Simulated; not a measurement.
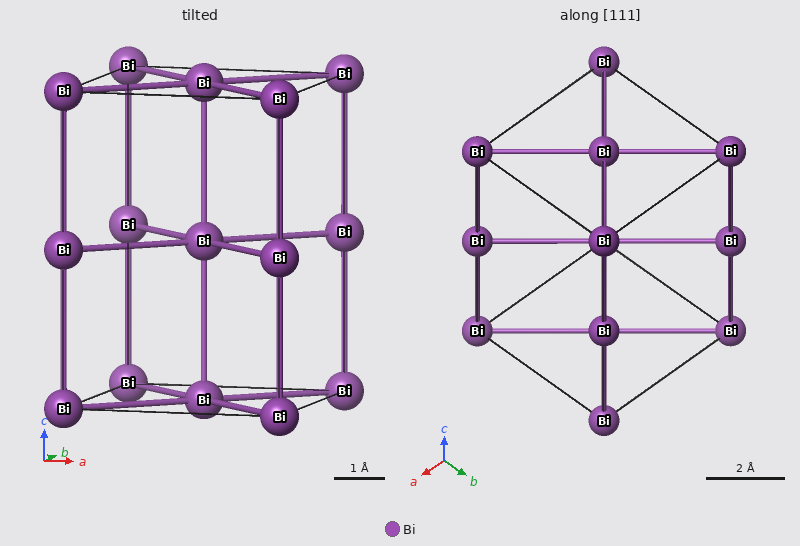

This ball-and-stick model is shown slightly off an axis and along [111]. The frame is the unit cell; atoms at its boundary are shown with their periodic copies. Cell: a = 4.598 Å, b = 4.596 Å, c = 6.512 Å, α = 90.00°, β = 90.04°, γ = 90.00°.

The element is bismuth. Within 0.01 Å the space group is Pm-3m (No. 221), primitive cubic: simple cubic (α-Po type). The cell holds four atoms. Bi is coordinated by six Bi in an octahedral arrangement at about 3.3 Å. The bonds build a three-dimensional framework.

The cell started as a structure listed in the Materials Project. What is shown is the relaxed result from the program, DFT r2SCAN, scalar-relativistic, plane waves, PAW.

The r2SCAN cell relaxation behind this (4 atoms in its input) took 3.4 min (wall time) on 4 threads (processor not recorded). The program was a development build.
